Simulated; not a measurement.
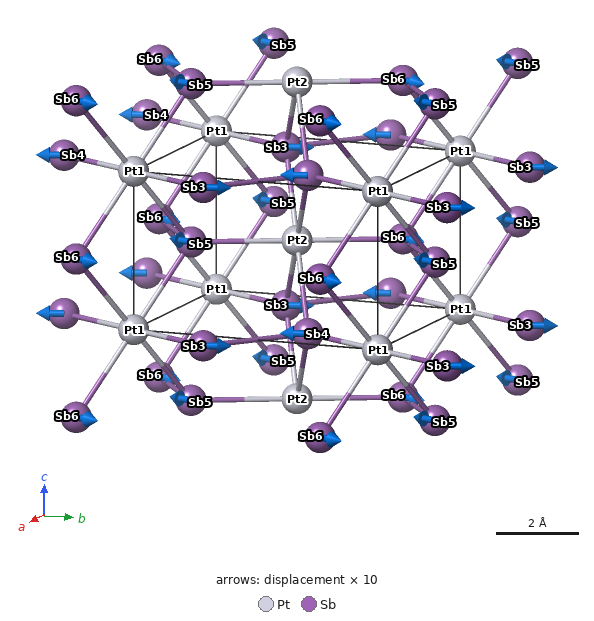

A relaxation of solid Sb$_{2}$Pt (a generated structure, set up in Pnnm) (coarse preliminary run). The starting structure is drawn; blue arrows show the displacements (the part carried along by the change of the cell is left out), 10 times their true length.

Style: ball-and-stick. Shown: the cell of the calculation, slightly off an axis.

Case: Ni → Pt on all its sites, cell and atoms relaxed.

Computed with DFT r2SCAN, scalar-relativistic, plane waves, PAW. Set-up: plane-wave cutoff 500 eV; k-point mesh 4 × 4 × 6; occupations gaussian; smearing width 0.1 eV; no spin polarisation; cell and atoms relaxed; force threshold 0.05 eV/Å; at most 60 steps.

Question: Describe the change and its energy.

Answer: After 3 accepted moves (5 points after the start) the energy has fallen by 65.5 meV per atom. The largest force component goes from 0.69 to 0.022 eV/Å. Pressure: 8.48 GPa at the start and 0.11 GPa at the end. The line search rejected the trial step at point 3 of the run, counted from 0. The SCF was repeated once at an unchanged geometry on a basis and grid sized afresh for the cell, which shifted the energy by 0.3 meV per atom at most. The largest moves relative to the cell, 0.069 Å, are those of Sb3, Sb4, Sb5 and Sb6. Sb6 goes along [1 3 0]. Pt stays in place. The drawn cell changes as follows: a 5.309 → 5.314 Å (+0.1 %), b 6.432 → 6.498 Å (+1.0 %), c 3.941 → 4.133 Å (+4.9 %); the volume changes by +6.0 %. Some distances before and after: Sb3–Sb4 2.945 → 2.844 Å, Pt1–Sb3 2.592 → 2.663 Å, Pt1–Sb5 2.630 → 2.697 Å. Bond angles that change, for instance: Sb5–Pt1–Sb6 82.9° → 79.9°, Pt2–Sb3–Pt2 97.1° → 100.1°, Sb5–Pt1–Sb5 97.1° → 100.1°. The space group stays Pnnm (No. 58). Cost: 70 s on 1 thread of AMD EPYC 9R45 96-Core Processor (Zen 5), with other jobs on the host, peak memory 0.85 GiB.
